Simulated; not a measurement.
Single-point calculation of TiO₂ (part 2 of 2)

TiO₂ (C2/m, 48 atoms in the cell); DFT PBE, scalar-relativistic, plane waves, PAW, no spin polarisation; cutoff 420 eV, 2×2×1 k-mesh, Gaussian smearing of 0.05 eV. The structure derives from a Materials Project entry.

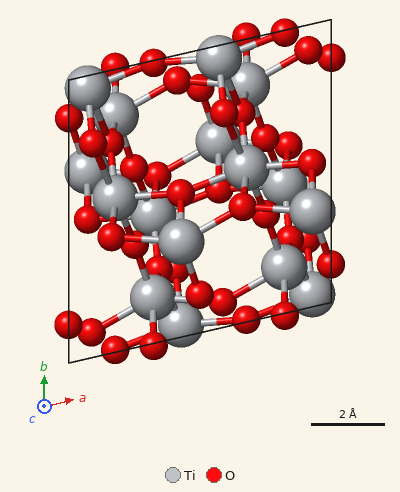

The input geometry (ball-and-stick view of the cell of the calculation, along the c axis). An atom can appear more than once, as a periodic image.

## Output, continued
```
  k-point 0: bands = ["-49.9722", "-49.9709", "-49.9681", "-49.9681", "-49.9612", "-49.9607", "-49.9578", "-49.9578", "-49.8742", "-49.8734", "-49.8693", "-49.8693", "-49.8692", "-49.8692", "-49.8671", "-49.8670", "-26.3836", "-26.3677", "-26.3677", "-26.3513", "-26.3356", "-26.3239", "-26.3239", "-26.3087", "-26.2979", "-26.2979", "-26.2937", "-26.2937", "-26.2897", "-26.2810", "-26.2810", "-26.2592", "-26.2351", "-26.2318", "-26.2318", "-26.2303", "-26.2030", "-26.1866", "-26.1866", "-26.1865",
      "-26.1803", "-26.1796", "-26.1787", "-26.1757", "-26.1751", "-26.1642", "-26.1642", "-26.1445", "-26.1356", "-26.1356", "-26.1300", "-26.1246", "-26.1246", "-26.1137", "-26.0960", "-26.0948", "-26.0948", "-26.0947", "-26.0939", "-26.0831", "-26.0831", "-26.0825", "-26.0778", "-26.0739", "-11.2296", "-10.9389", "-10.6424", "-10.5328", "-10.4464", "-10.4464", "-10.1469", "-10.1457", "-10.1044", "-10.1000", "-10.1000", "-10.0112", "-9.9847", "-9.9477", "-9.9408", "-9.9408",
      "-9.8586", "-9.8586", "-9.8543", "-9.8532", "-9.6828", "-9.6828", "-9.6364", "-9.6364", "-9.6129", "-9.5925", "-9.5783", "-9.5659", "-9.5659", "-9.5255", "-9.5080", "-9.5080", "1.8604", "1.8604", "1.9565", "1.9565", "2.0388", "2.0999", "2.1582", "2.1582", "2.1840", "2.2032", "2.2955", "2.2955", "2.3161", "2.3426", "2.4021", "2.4321", "2.4321", "2.4699", "2.5604", "2.6541", "2.6541", "2.7216", "2.7216", "2.7307",
      "2.7796", "2.7796", "2.7898", "2.8388", "2.9266", "2.9803", "2.9861", "2.9861", "3.1211", "3.1972", "3.1972", "3.2508", "3.2508", "3.3210", "3.4329", "3.5448", "3.6962", "3.7293", "3.7470", "3.7470", "3.8000", "3.8000", "3.9369", "3.9369", "4.0807", "4.0807", "4.1825", "4.1988", "4.2508", "4.2622", "4.3725", "4.3802", "4.4452", "4.4452", "4.4688", "4.6756", "4.6756", "4.7017", "4.8212", "4.8457",
      "4.8520", "4.8520", "4.8745", "4.9313", "4.9348", "4.9348", "4.9585", "4.9688", "4.9742", "4.9787", "5.0571", "5.0762", "5.1777", "5.1777", "5.2721", "5.2762", "5.3135", "5.3588", "5.3588", "5.4057", "5.4167", "5.6775", "5.6775", "5.7495", "5.8036", "5.9414", "5.9576", "5.9817", "6.0077", "6.0077", "6.0840", "6.0840", "8.9023", "9.1563", "9.1715", "9.1715", "9.2427", "9.2626", "9.3434", "9.3434",
      "9.4058", "9.4757", "9.4838", "9.5214", "9.5635", "9.5791", "9.6742", "9.6742", "9.6913", "9.9869", "9.9948", "9.9948", "10.0378", "10.0378", "10.0941", "10.0941", "10.2138", "10.2138", "10.4277", "10.4862", "10.4970", "10.4970"]
  k-point 1: bands = ["-49.9712", "-49.9712", "-49.9682", "-49.9681", "-49.9613", "-49.9613", "-49.9579", "-49.9578", "-49.8738", "-49.8738", "-49.8693", "-49.8693", "-49.8693", "-49.8692", "-49.8670", "-49.8670", "-26.3682", "-26.3682", "-26.3680", "-26.3658", "-26.3287", "-26.3238", "-26.3217", "-26.3217", "-26.3002", "-26.2987", "-26.2960", "-26.2916", "-26.2898", "-26.2726", "-26.2726", "-26.2549", "-26.2425", "-26.2425", "-26.2384", "-26.2273", "-26.2107", "-26.1912", "-26.1912", "-26.1861",
      "-26.1861", "-26.1763", "-26.1745", "-26.1745", "-26.1635", "-26.1615", "-26.1508", "-26.1508", "-26.1380", "-26.1317", "-26.1261", "-26.1229", "-26.1131", "-26.1131", "-26.0981", "-26.0981", "-26.0951", "-26.0951", "-26.0930", "-26.0925", "-26.0870", "-26.0837", "-26.0759", "-26.0759", "-11.0832", "-11.0832", "-10.5742", "-10.5742", "-10.4874", "-10.3968", "-10.2214", "-10.2214", "-10.1316", "-10.0701", "-10.0078", "-10.0078", "-9.9965", "-9.9965", "-9.9405", "-9.9402",
      "-9.8883", "-9.8412", "-9.8274", "-9.8274", "-9.6904", "-9.6810", "-9.6419", "-9.6337", "-9.6337", "-9.6156", "-9.5774", "-9.5568", "-9.5175", "-9.5057", "-9.5057", "-9.5012", "1.8259", "1.8371", "1.9329", "1.9400", "2.1323", "2.1323", "2.2118", "2.2118", "2.2364", "2.2480", "2.2635", "2.2673", "2.2939", "2.2939", "2.3277", "2.3277", "2.4360", "2.4442", "2.5445", "2.5736", "2.7036", "2.7117", "2.7713", "2.7842",
      "2.7842", "2.8886", "2.8886", "2.9101", "2.9136", "2.9136", "3.0043", "3.0043", "3.0606", "3.0953", "3.0970", "3.2694", "3.3732", "3.4016", "3.4016", "3.4391", "3.6189", "3.6585", "3.7171", "3.7901", "3.8811", "3.9155", "3.9339", "3.9339", "4.1390", "4.1390", "4.1811", "4.1868", "4.2039", "4.2720", "4.2966", "4.2966", "4.4663", "4.4663", "4.5108", "4.5108", "4.5492", "4.6811", "4.6918", "4.6918",
      "4.8351", "4.8899", "4.9175", "4.9374", "4.9374", "4.9912", "4.9912", "5.0727", "5.1299", "5.1299", "5.1495", "5.2417", "5.2417", "5.2835", "5.2835", "5.2997", "5.3629", "5.4433", "5.4433", "5.4838", "5.5037", "5.5037", "5.6225", "5.6225", "5.6419", "5.6850", "5.8367", "5.8367", "5.9471", "6.0305", "6.0616", "6.1437", "8.9814", "8.9814", "9.2511", "9.2511", "9.2784", "9.3184", "9.3263", "9.3695",
      "9.5349", "9.5349", "9.5377", "9.5377", "9.6028", "9.6493", "9.6493", "9.7473", "9.7651", "9.7651", "9.8032", "9.8157", "9.9582", "10.0379", "10.0604", "10.1404", "10.2314", "10.2564", "10.3308", "10.3500", "10.3924", "10.3924"]
  k-point 2: bands = ["-49.9703", "-49.9703", "-49.9694", "-49.9694", "-49.9596", "-49.9596", "-49.9592", "-49.9592", "-49.8725", "-49.8725", "-49.8720", "-49.8720", "-49.8675", "-49.8675", "-49.8674", "-49.8674", "-26.3777", "-26.3777", "-26.3552", "-26.3552", "-26.3339", "-26.3339", "-26.3039", "-26.3039", "-26.2991", "-26.2991", "-26.2693", "-26.2693", "-26.2489", "-26.2489", "-26.2435", "-26.2435", "-26.2421", "-26.2421", "-26.2400", "-26.2400", "-26.2257", "-26.2257", "-26.2223", "-26.2223",
      "-26.2072", "-26.2072", "-26.1705", "-26.1705", "-26.1677", "-26.1677", "-26.1557", "-26.1557", "-26.1188", "-26.1188", "-26.1188", "-26.1188", "-26.1147", "-26.1147", "-26.1061", "-26.1061", "-26.1011", "-26.1011", "-26.0907", "-26.0907", "-26.0881", "-26.0881", "-26.0755", "-26.0755", "-10.9188", "-10.9188", "-10.6234", "-10.6234", "-10.4095", "-10.4095", "-10.2553", "-10.2553", "-10.0693", "-10.0693", "-10.0166", "-10.0166", "-9.9620", "-9.9620", "-9.9407", "-9.9407",
      "-9.8777", "-9.8777", "-9.8166", "-9.8166", "-9.7571", "-9.7571", "-9.7401", "-9.7401", "-9.5914", "-9.5914", "-9.5887", "-9.5887", "-9.5376", "-9.5376", "-9.5193", "-9.5193", "1.7931", "1.7931", "1.8250", "1.8250", "2.0081", "2.0081", "2.0536", "2.0536", "2.2017", "2.2017", "2.3225", "2.3225", "2.3599", "2.3599", "2.3782", "2.3782", "2.3819", "2.3819", "2.5942", "2.5942", "2.6722", "2.6722", "2.7303", "2.7303",
      "2.8000", "2.8000", "2.9609", "2.9609", "3.0963", "3.0963", "3.1748", "3.1748", "3.2383", "3.2383", "3.3093", "3.3093", "3.4936", "3.4936", "3.5611", "3.5611", "3.5691", "3.5691", "3.7304", "3.7304", "3.8470", "3.8470", "3.9232", "3.9232", "4.0520", "4.0520", "4.0934", "4.0934", "4.2583", "4.2583", "4.3055", "4.3055", "4.3325", "4.3325", "4.5063", "4.5063", "4.5270", "4.5270", "4.6947", "4.6947",
      "4.7178", "4.7178", "4.8114", "4.8114", "4.8781", "4.8781", "4.9916", "4.9916", "5.0378", "5.0378", "5.2009", "5.2009", "5.2785", "5.2785", "5.4535", "5.4535", "5.5905", "5.5905", "5.6285", "5.6285", "5.6697", "5.6697", "5.8227", "5.8227", "5.8952", "5.8952", "5.9663", "5.9663", "6.0256", "6.0256", "6.1102", "6.1102", "9.2507", "9.2507", "9.2635", "9.2635", "9.3195", "9.3195", "9.4251", "9.4251",
      "9.4470", "9.4470", "9.4726", "9.4726", "9.5781", "9.5781", "9.6420", "9.6420", "9.6502", "9.6502", "9.6819", "9.6819", "9.8886", "9.8886", "9.9224", "9.9224", "10.1445", "10.1445", "10.2045", "10.2045", "10.2160", "10.2160"]
  k-point 3: bands = ["-49.9697", "-49.9697", "-49.9696", "-49.9696", "-49.9596", "-49.9596", "-49.9596", "-49.9596", "-49.8724", "-49.8724", "-49.8721", "-49.8721", "-49.8675", "-49.8675", "-49.8674", "-49.8674", "-26.3678", "-26.3678", "-26.3666", "-26.3666", "-26.3254", "-26.3254", "-26.3198", "-26.3198", "-26.2886", "-26.2886", "-26.2550", "-26.2550", "-26.2509", "-26.2509", "-26.2485", "-26.2485", "-26.2467", "-26.2467", "-26.2407", "-26.2407", "-26.2283", "-26.2283", "-26.2274", "-26.2274",
      "-26.2134", "-26.2134", "-26.1665", "-26.1665", "-26.1598", "-26.1598", "-26.1562", "-26.1562", "-26.1219", "-26.1219", "-26.1201", "-26.1201", "-26.1059", "-26.1059", "-26.1048", "-26.1048", "-26.0956", "-26.0956", "-26.0951", "-26.0951", "-26.0871", "-26.0871", "-26.0845", "-26.0845", "-10.8155", "-10.8155", "-10.7497", "-10.7497", "-10.3076", "-10.3076", "-10.2947", "-10.2947", "-10.1084", "-10.1084", "-10.1072", "-10.1072", "-9.9343", "-9.9343", "-9.9291", "-9.9291",
      "-9.8719", "-9.8719", "-9.8348", "-9.8348", "-9.7316", "-9.7316", "-9.7251", "-9.7251", "-9.6073", "-9.6073", "-9.5934", "-9.5934", "-9.5075", "-9.5075", "-9.5054", "-9.5054", "1.7911", "1.7911", "1.8022", "1.8022", "2.0750", "2.0750", "2.0988", "2.0988", "2.2045", "2.2045", "2.2435", "2.2435", "2.3123", "2.3123", "2.4006", "2.4006", "2.4209", "2.4209", "2.4935", "2.4935", "2.7159", "2.7159", "2.7363", "2.7363",
      "2.8346", "2.8346", "2.9904", "2.9904", "3.1428", "3.1428", "3.1857", "3.1857", "3.2085", "3.2085", "3.3107", "3.3107", "3.3228", "3.3228", "3.4802", "3.4802", "3.7871", "3.7871", "3.7915", "3.7915", "3.8159", "3.8159", "3.9884", "3.9884", "4.0092", "4.0092", "4.0287", "4.0287", "4.1860", "4.1860", "4.2338", "4.2338", "4.3060", "4.3060", "4.4539", "4.4539", "4.5919", "4.5919", "4.6492", "4.6492",
      "4.8099", "4.8099", "4.8835", "4.8835", "4.9917", "4.9917", "4.9988", "4.9988", "5.0759", "5.0759", "5.1942", "5.1942", "5.3635", "5.3635", "5.4891", "5.4891", "5.5891", "5.5891", "5.6247", "5.6247", "5.6986", "5.6986", "5.7158", "5.7158", "5.8939", "5.8939", "5.8945", "5.8945", "5.9497", "5.9497", "6.0280", "6.0280", "9.2210", "9.2210", "9.2391", "9.2391", "9.3953", "9.3953", "9.4200", "9.4200",
      "9.4686", "9.4686", "9.5051", "9.5051", "9.5567", "9.5567", "9.5902", "9.5902", "9.6736", "9.6736", "9.6829", "9.6829", "9.8616", "9.8616", "9.8954", "9.8954", "10.1689", "10.1689", "10.2608", "10.2608", "10.2909", "10.2909"]
```

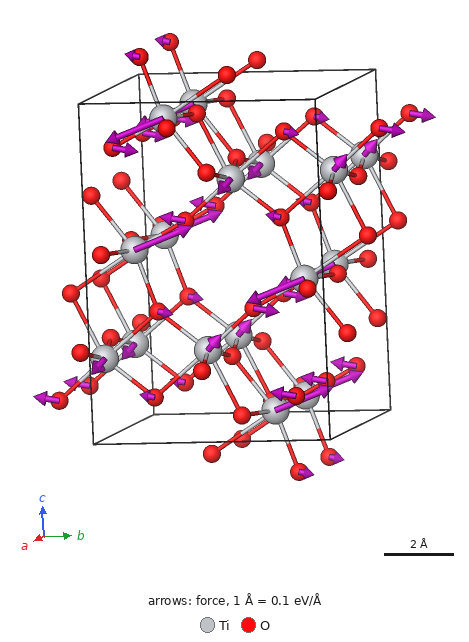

Forces on the atoms as pink arrows (ball-and-stick view of the cell of the calculation, seen slightly off an axis; bonded neighbours outside the cell are drawn too). The largest act on Ti1, Ti2, Ti3, Ti4, Ti9, Ti10 and 2 more (0.19 eV/Å); O25, O26, O27, O28, O37, O38 and 2 more (0.08 eV/Å); Ti5, Ti6, Ti7, Ti8, Ti13, Ti14 and 2 more (0.07 eV/Å). Atoms are counted from 1 in the order of the input and aren't labelled in the picture. The geometry is not a stationary point of this energy.

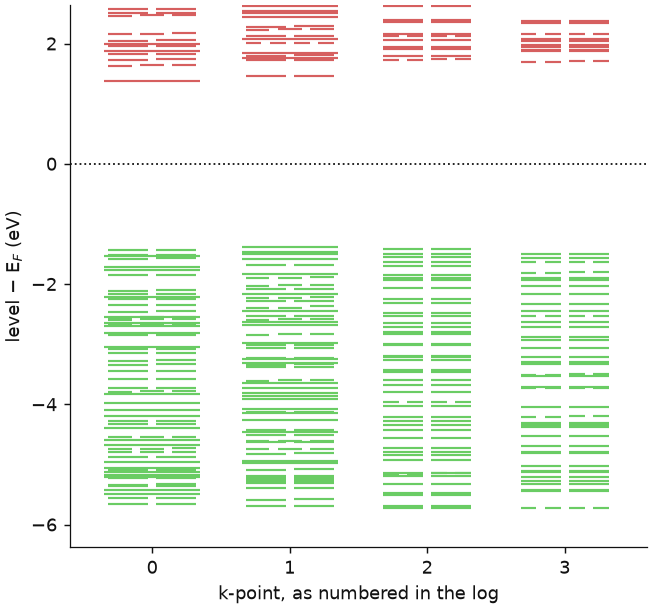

Kohn–Sham levels near the Fermi level (dotted) at the few k-points that the log prints; levels within 0.02 eV of each other stand side by side. Among these points the highest filled and lowest empty levels are 2.76 eV apart, which is the gap on the mesh.

Timing: the run behind this (48 atoms in its input) took 23 s (wall time) on 4 threads of Arm Neoverse N1, with a peak memory of 2.6 GiB. Command: `dft run input.yaml --threads 4 --pin off --max-ram 10240MiB --backend cpu --events-out ev --progress --plain --runs-dir out`. The host was shared with other jobs. The program was a development build.
